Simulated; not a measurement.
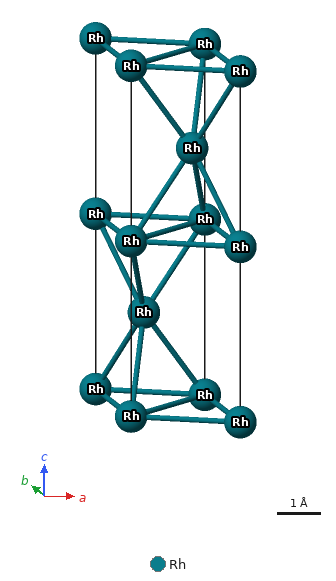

Lattice vibrations of a crystal of Rh relaxed at 11 GPa, space group P6₃/mmc (No. 194), at the zone centre. Style: ball-and-stick. Shown: the cell of the calculation, slightly off an axis.

Theory: DFT PBEsol, scalar-relativistic, plane waves, PAW. Set-up: plane-wave cutoff 420 eV; k-point mesh 18 × 18 × 6; occupations fermi dirac; smearing width 0.15 eV; target pressure 11 GPa; no spin polarisation.

The frequencies depend somewhat on the k-mesh and the smearing.

List the optical modes.

Answer. The calculation's cell holds 4 atoms, so there are 9 optical modes, in 6 levels. The optical modes span E₂u + E₂g + E₁u + B₂u + B₁g + A₂u. No level is unstable.

```json
{"level": "1", "symmetry": "E₂u", "frequency (cm⁻¹)": "98", "activity": "silent"}
{"level": "2", "symmetry": "E₂g", "frequency (cm⁻¹)": "120", "activity": "Raman-active"}
{"level": "3", "symmetry": "E₁u", "frequency (cm⁻¹)": "152", "activity": "infrared-active"}
{"level": "4", "symmetry": "B₂u", "frequency (cm⁻¹)": "214", "activity": "silent"}
{"level": "5", "symmetry": "B₁g", "frequency (cm⁻¹)": "214", "activity": "silent"}
{"level": "6", "symmetry": "A₂u", "frequency (cm⁻¹)": "274", "activity": "infrared-active"}
```

The crystal is a metal, so free carriers screen the infrared response.

The displacement patterns (one member of each degenerate set):

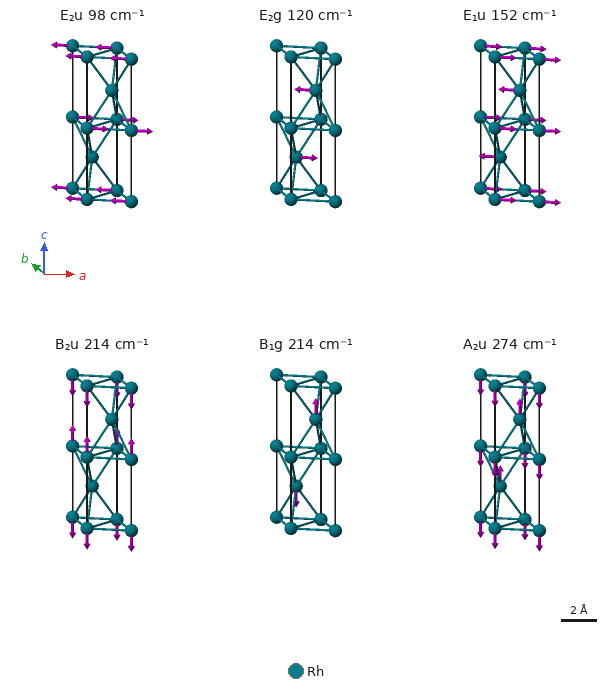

Run time: the PBEsol phonon run behind this took 8.1 min of wall time on one thread of Intel Xeon 6975P-C (Granite Rapids), with a peak memory of 2.4 GiB. Command: `dft run input.yaml --threads 1 --pin off --max-ram 3072MiB --backend cpu --events-out ev --progress --plain --runs-dir out`. The host was shared, so the time is rough. The program was a development build.
